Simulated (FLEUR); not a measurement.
**Energy of Eu along an even scaling of the cell**

System: Eu (Im-3m, 1 atom in the cell).
Method: Kohn-Sham DFT of a periodic cell, PBEsol, all-electron, spin-polarised (FLEUR MaX-R8.1 (later development tree)).

The 5 runs differ only in the geometry, by an even scaling of the cell at fixed fractional positions. The structure derives from an entry of the Crystallography Open Database.

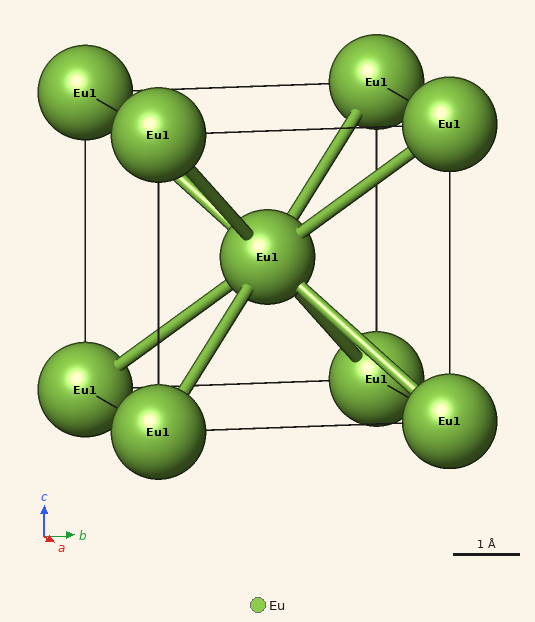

Figure 1. The structure of run 3 (ball-and-stick view of the cell 2 times as large as that of the calculation, set on its symmetry axes, seen slightly off an axis; atoms are numbered from 1 in the order of the input).

**Input of run 3**
```
<?xml version="1.0" encoding="UTF-8" standalone="no"?>
<fleurInput fleurInputVersion="0.39">
   <comment>
      Eu                                                                                                  
   </comment>
   <calculationSetup>
      <cutoffs Kmax="4.1" Gmax="12.7" GmaxXC="12.7" numbands="0"/>
      <scfLoop itmax="60" minDistance="0.00001" maxIterBroyd="15" imix="Anderson" alpha="0.05" precondParam="0.0" spinf="2.0" sdNocoIR="T"/>
      <coreElectrons ctail="T" frcor="F" kcrel="0" coretail_lmax="0"/>
      <xcFunctional name="PBEs" relativisticCorrections="F"/>
      <magnetism jspins="2"/>
      <soc l_soc="F" theta="0.0" phi="0.0" spav="F"/>
      <expertModes spex="0" secvar="F"/>
      <geometryOptimization l_f="F" forcealpha="1.0" forcemix="BFGS" epsdisp="0.00001" epsforce="0.00001"/>
      <ldaU l_linMix="F" mixParam="0.05" spinf="1.0"/>
   </calculationSetup>
   <cell>
      <bzIntegration valenceElectrons="17.0" mode="hist" fermiSmearingEnergy="0.00183747">
         <kPointListSelection listName="default-1"/>
         <!-- k-points included here -->
         <xi:include xmlns:xi="http://www.w3.org/2001/XInclude" href="kpts.xml"> </xi:include>
      </bzIntegration>
      <!-- symmetry operations included here -->
      <xi:include xmlns:xi="http://www.w3.org/2001/XInclude" href="sym.xml"> </xi:include>
      <bulkLattice scale="1.0">
         <bravaisMatrix>
            <row-1>   -4.3520392649537998     4.3520392649537998     4.3520392649537998</row-1>
            <row-2>    4.3520392649537998    -4.3520392649537998     4.3520392649537998</row-2>
            <row-3>    4.3520392649537998     4.3520392649537998    -4.3520392649537998</row-3>
         </bravaisMatrix>
      </bulkLattice>
   </cell>
   <atomSpecies>
      <species name="Europium (7.000" element="Eu" atomicNumber="63">
         <mtSphere radius="2.66" gridPoints="879" logIncrement="0.015"/>
         <atomicCutoffs lmax="11" lnonsphr="8"/>
         <electronConfig flipSpins="F">
            <coreConfig>(1s1/2) (2s1/2) (2p1/2) (2p3/2) (3s1/2) (3p1/2) (3p3/2) (4s1/2) (3d3/2) (3d5/2) (4p1/2) (4p3/2) (4d3/2) (4d5/2)</coreConfig>
            <valenceConfig>(5s1/2) (5p1/2) (5p3/2) (6s1/2) (4f5/2) (4f7/2)</valenceConfig>
            <stateOccupation state="(4f5/2)" spinUp="3.0" spinDown="0.0"/>
            <stateOccupation state="(4f7/2)" spinUp="4.0" spinDown="0.0"/>
         </electronConfig>
         <energyParameters s="6" p="5" d="5" f="4"/>
         <lo type="SCLO" l="0" n="5" eDeriv="0"/>
         <lo type="HELO" l="1" n="6" eDeriv="0"/>
         <lo type="HELO" l="1" n="6" eDeriv="1"/>
         <lo type="SCLO" l="2" n="5" eDeriv="2"/>
         <lo type="SCLO" l="3" n="4" eDeriv="2"/>
      </species>
   </atomSpecies>
   <atomGroups>
      <atomGroup species="Europium (7.000">
         <relPos label="                   1">.0000000000 .0000000000 .0000000000</relPos>
         <force calculate="T" relaxXYZ="TTT"/>
      </atomGroup>
   </atomGroups>
   <output dos="F" band="F" slice="F">
      <checks vchk="F" cdinf="F"/>
      <bandDOS minEnergy="-.5*Htr" maxEnergy="0.5*Htr" sigma="0.015" storeEVData="T"/>
      <vacuumDOS vacdos="F" integ="F" star="F" nstars="0" locx1="0.0" locy1="0.0" locx2="0.0" locy2="0.0" nstm="0" tworkf="0.0"/>
      <unfoldingBand unfoldBand="F" supercellX="1" supercellY="1" supercellZ="1"/>
      <plotting iplot="0" polar="F">
         <plot TwoD="T" vec1="  1.0  0.0  0.0" vec2="  0.0  1.0  0.0" vec3="  0.0  0.0  1.0" zero="  0.0  0.0  0.0" file="plot"/>
      </plotting>
      <chargeDensitySlicing numkpt="0" minEigenval="0.0" maxEigenval="0.0" nnne="0" pallst="F"/>
      <specialOutput eonly="F"/>
      <moessbauerParams electricFieldGradient="T" isomerShift="T" coreHyperfine="T" valenceHyperfine="T"/>
      <magneticCircularDichroism mcd="F" energyLo="-10.0" energyUp="0.0"/>
   </output>
  <!-- We include the file relax.xml here to enable relaxations (see documentation) -->
  <xi:include xmlns:xi="http://www.w3.org/2001/XInclude" href="relax.xml"> <xi:fallback/> </xi:include>
</fleurInput>
```

Run 4 has the same physical settings and fractional positions; its lattice vectors (Å) are:
```
  -2.333306    2.333306    2.333306
   2.333306   -2.333306    2.333306
   2.333306    2.333306   -2.333306
```

**Results, with one run withheld**

```tsv
run	volume per atom (Å³)	free energy per atom, from the lowest run given (meV)
1	45.927	0.00
2	46.904	13.38
3	48.859	42.69
4	50.813	?
5	51.790	91.82
```

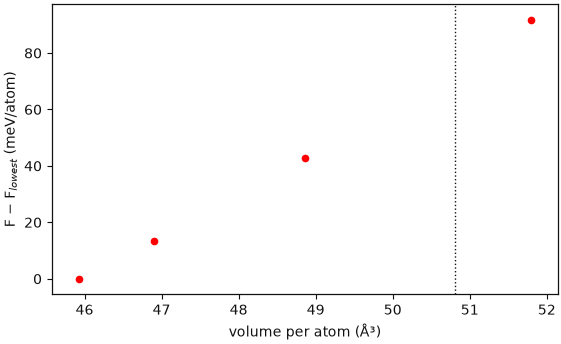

Figure 2. Free energy per atom of the runs given; the dotted line marks run 4.

What should run 4 give?

A quadratic polynomial in V^(−2/3) (the Birch–Murnaghan form), fitted to the 4 runs given, misses them by at most 0.02 meV per atom. With x = V^(−2/3) − 0.07541 Å⁻², it reads F = 33.834 − 14760 x + 6.138e+05 x² (meV per atom). At run 4 it gives 74.88 meV per atom, and the run itself gives 74.84. The fit has no minimum inside this range.

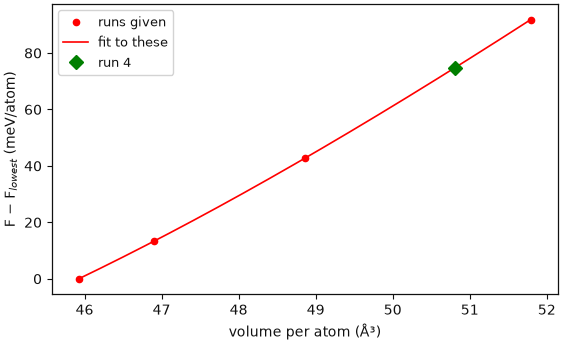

Figure 3. The fit and the withheld run.

**Output (run 4)**
```
Welcome to FLEUR        (www.flapw.de)
      MaX-Release 8.1          (www.max-centre.eu)

 ========== k-point set info ==========
 Selected k-point list: default-1
 k-point list type: mesh
 8 x 8 x 8
 Number of k points: 29

 ------------Calculation Setup---------------------------
 Number of MPI-tasks      :            1
 Number of PE/node        :            1
 Number of OMP-threads    :            1
 Most efficient MPI parallelization for:
           1          29
 Additional eigenvalue parallelization possible
 Number of basis functions:          455
 Approximate size of matrices (H+S) per k-point:         0.003 GB
 --------------------------------------------------------

 Iteration:     1   Distance:      24.37723850 me/bohr^3

 Iteration:     2   Distance:       2.80546490 me/bohr^3

 Iteration:     3   Distance:       2.63607274 me/bohr^3

 Iteration:     4   Distance:       0.78232976 me/bohr^3

 Iteration:     5   Distance:       0.61219866 me/bohr^3

 Iteration:     6   Distance:       0.57279780 me/bohr^3

 Iteration:     7   Distance:       0.30978373 me/bohr^3

 Iteration:     8   Distance:       0.35888137 me/bohr^3

 Iteration:     9   Distance:       0.11228335 me/bohr^3

 Iteration:    10   Distance:       0.03181375 me/bohr^3

 Iteration:    11   Distance:       0.00832529 me/bohr^3

 Iteration:    12   Distance:       0.00718282 me/bohr^3

 Iteration:    13   Distance:       0.00398274 me/bohr^3

 Iteration:    14   Distance:       0.00145591 me/bohr^3

 Iteration:    15   Distance:       0.00019569 me/bohr^3

 Iteration:    16   Distance:       0.00013976 me/bohr^3

 Iteration:    17   Distance:       0.00007558 me/bohr^3

 Iteration:    18   Distance:       0.00002255 me/bohr^3

 Iteration:    19   Distance:       0.00000379 me/bohr^3

 ********************************************************************
 Run finished successfully
 Stop message:
   all done
 ********************************************************************
```

Wall-clock times: PBEsol equation of state (4 runs), 64 to 75 s each; PBEsol band structure, 75 s. They ran on one thread of Arm Neoverse V1. Launch command of the longest: `inpgen -f crystal.txt -profile fastHighL; fleur_MPI`. This isn't a like-for-like benchmark. The hosts were shared, so the times are rough.
